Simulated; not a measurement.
Gd

The calculation's input:

```
crystal:
  lattice:
    - [0.0, 0.0, 5.7826]
    - [3.636, 0.0, 0.0]
    - [0.0, 6.2977367364, 0.0]
  atoms:
    - { symbol: Gd, position: [0.25, 1.0, 0.3333333334], spin: 7.0 }
    - { symbol: Gd, position: [0.25, 0.5, 0.8333333334], spin: -7.0 }
    - { symbol: Gd, position: [0.75, 0.5, 0.1666666666], spin: -7.0 }
    - { symbol: Gd, position: [0.75, 0.0, 0.6666666666], spin: 7.0 }
magnetization:
  spin_polarized: true
kpoints:
  mp_grid: { grid: [5, 8, 5] }
scf:
  occupations: { method: fermi_dirac, width: 0.05 }
  lower_state_search: "off"
hamiltonian:
  xc: pbe
  pseudopotentials: { kind: paw }
output:
  forces: true
  stress: true
  eigenvalues: true
  write_density: true
  write_potential: true
  elf: true
  volumetric_format: npy
```

Launched as:

```sh
dft run input.yaml --threads 2 --pin off --max-ram 6144MiB --backend cpu --events-out ev --progress --plain --runs-dir out
```

Below, planes, directions and counts refer to the cell of the magnetic structure (a = 5.78 Å, b = 3.64 Å, c = 6.30 Å, α = 90.00°, β = 90.00°, γ = 90.00°).

Space group P6₃/mmc (the run itself found Pmma); spin-polarised.

Method: DFT, PBE, PAW with the program's default frozen-core files, scalar-relativistic.

> What can the converged valence pseudo-density, electron localisation function and spin density tell about the bonding?

Gd–Gd (3.64 Å): the density is about 0.1 e/Å³ at the midpoint; the ELF is about 0.20 at the midpoint: no localised pair shows between them.
The largest spin moments sit on Gd: +7.2 μB (×2) and −7.2 μB (×2) in one cell of 4 atoms: antiferromagnetic in this solution, which needn't be the ground state, with some nearest magnetic neighbours parallel and some opposed. The cell of the calculation (4 atoms) carries 0.0 μB of net spin moment.

> Does the calculation make it a metal, or give it a gap?

It is gapless in this calculation (a metal or semimetal).

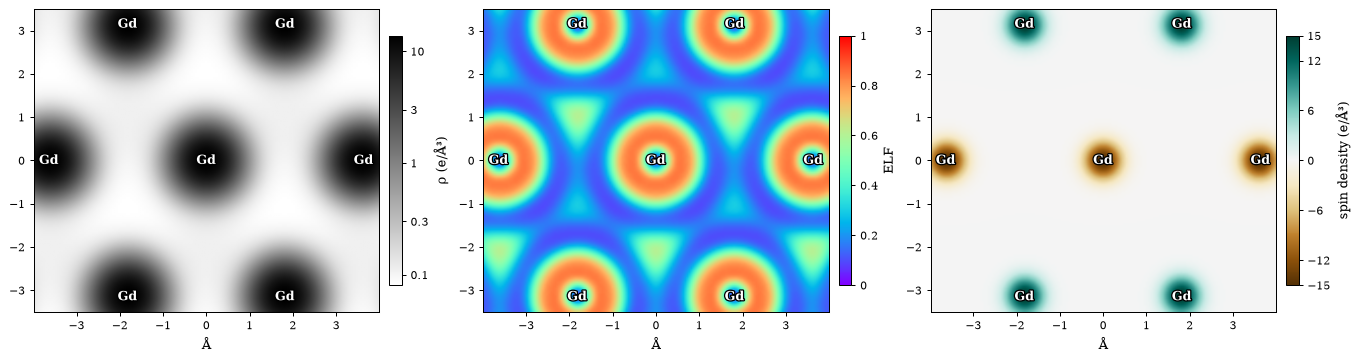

Computed valence pseudo-density, electron localisation function and spin density on the (100) plane of the cell of the magnetic structure, in this order. 

The density is the valence pseudo-density of a PAW calculation; it isn't the true density close to the nuclei.

A run of the calculation behind this (4 atoms in its input) took 44 s of wall time on 2 threads of Arm Neoverse V2, with a peak memory of 0.74 GiB. The host was shared, so the time is rough. The program was a development build.
